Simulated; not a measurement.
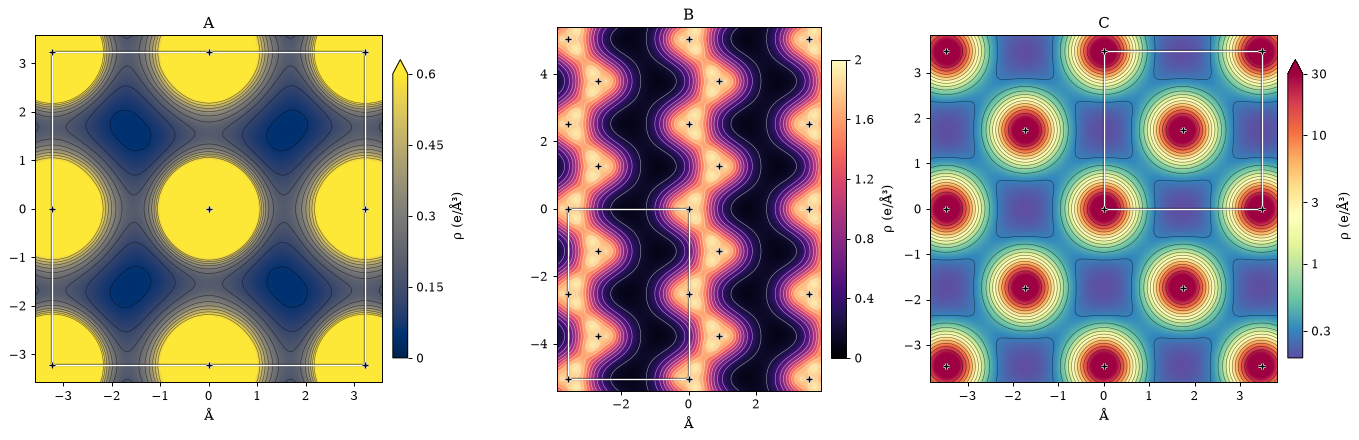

The valence pseudo-density of 3 systems, each on a plane through atoms (crosses mark nuclei in the plane).

All numbers below come from Kohn-Sham DFT of a periodic cell, PBE, built-in PAW.

System 1: Ni, the (100) plane of the conventional cell. Space group Fm-3m; a cell that goes back to a database of computed crystals (as listed there, or changed since), not necessarily the ambient phase; computed pressure about 8 GPa in this cell; spin-polarised.

```
Ni
1.0
     3.47515    0.00000    0.00000
     0.00000    3.47515    0.00000
     0.00000    0.00000    3.47515
Ni
4
Direct
  0.00000 0.00000 0.00000
  0.50000 0.50000 0.00000
  0.50000 0.00000 0.50000
  0.00000 0.50000 0.50000
```

System 2: TePb, the (001) plane of the conventional cell. Space group Fm-3m; computed pressure about 2 GPa in this cell.

System 3: C, the (101) plane of the conventional cell. Space group Fd-3m.

```xyz
8
Lattice="3.5667 0.0000 0.0000 0.0000 3.5667 0.0000 0.0000 0.0000 3.5667" Properties=species:S:1:pos:R:3 pbc="T T T"
C     0.8917    0.8917    0.8917
C     2.6751    2.6751    0.8917
C     2.6751    0.8917    2.6751
C     0.8917    2.6751    2.6751
C     0.0000    0.0000    0.0000
C     1.7834    1.7834    0.0000
C     1.7834    0.0000    1.7834
C     0.0000    1.7834    1.7834
```

> Which map belongs to which system?

Panel A is system 2, TePb: the plane holds Pb and Te. Te–Pb (3.23 Å): ρ is about 0.2 e/Å³ halfway. Panel B is system 3, C: the plane holds C. C–C (1.54 Å): ρ is about 1.6 e/Å³ halfway. Panel C is system 1, Ni: the plane holds Ni. Ni–Ni (2.46 Å): ρ is about 0.34 e/Å³ halfway.

Wall-clock times: PBE band structure (2 atoms), 0.8 s; PBE single point (2 runs), 1.4 to 2.2 s each. They ran on 2 threads of Arm Neoverse V1. Launch command: `dft run input.yaml --threads 2 --pin off --max-ram 5632MiB --backend cpu --events-out ev --progress --plain --runs-dir out`. Each time covers all that its run computed. The hosts were shared, so the times are rough. The program was a development build.
